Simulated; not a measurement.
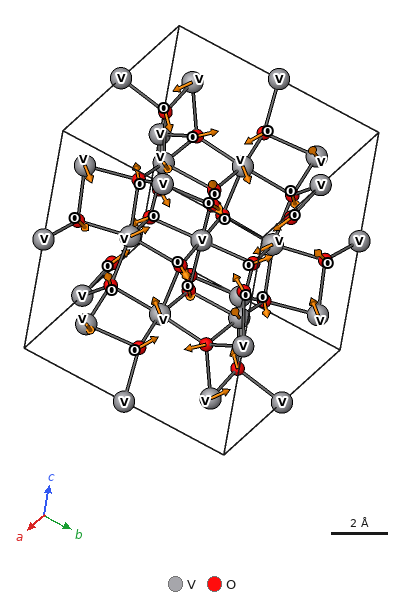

This is a relaxation of solid V$_{2}$O$_{3}$ (built on the database_206 type) (coarse preliminary run). The starting structure is drawn; orange arrows show the displacements (the part carried along by the change of the cell is left out), magnified 50 times.

A ball-and-stick model of the cell of the calculation, seen from a free direction.

Case: structure listed in a database for this formula (Ia-3, No. 206).

All numbers below come from DFT PBE, scalar-relativistic, plane waves, PAW. Set-up: plane-wave cutoff 420 eV; k-point mesh 4 × 4 × 4; occupations gaussian; smearing width 0.1 eV; collinear spin; cell and atoms relaxed; force threshold 0.04 eV/Å; at most 70 steps.

### What happened in the run?

The energy falls by 20.1 meV per atom in 2 accepted moves (3 points after the start). Largest force component: 0.11 eV/Å at the start, 0.027 eV/Å at the end. The pressure goes from −9.99 to −0.02 GPa. At 1 point the geometry stayed and the basis and grid were re-selected for the new cell (energy shift of 2.0 meV per atom at most each time). The largest moves relative to the cell, 0.017 Å, are those of V and O atoms. Largest moves by element: O 0.017 Å, V 0.016 Å. The drawn cell changes as follows: a = b = c 8.291 → 8.141 Å (−1.8 %); the volume changes by −5.3 %. Among the contacts that change: O–V 2.089 → 2.042 Å, O–V 2.117 → 2.079 Å, O–V 2.002 → 1.966 Å, O–V 2.047 → 2.022 Å. The space group stays Ia-3 (No. 206). The run took 99 s on 4 threads of Intel(R) Xeon(R) 6975P-C (Granite Rapids) (shared host), peak memory 3 GiB.
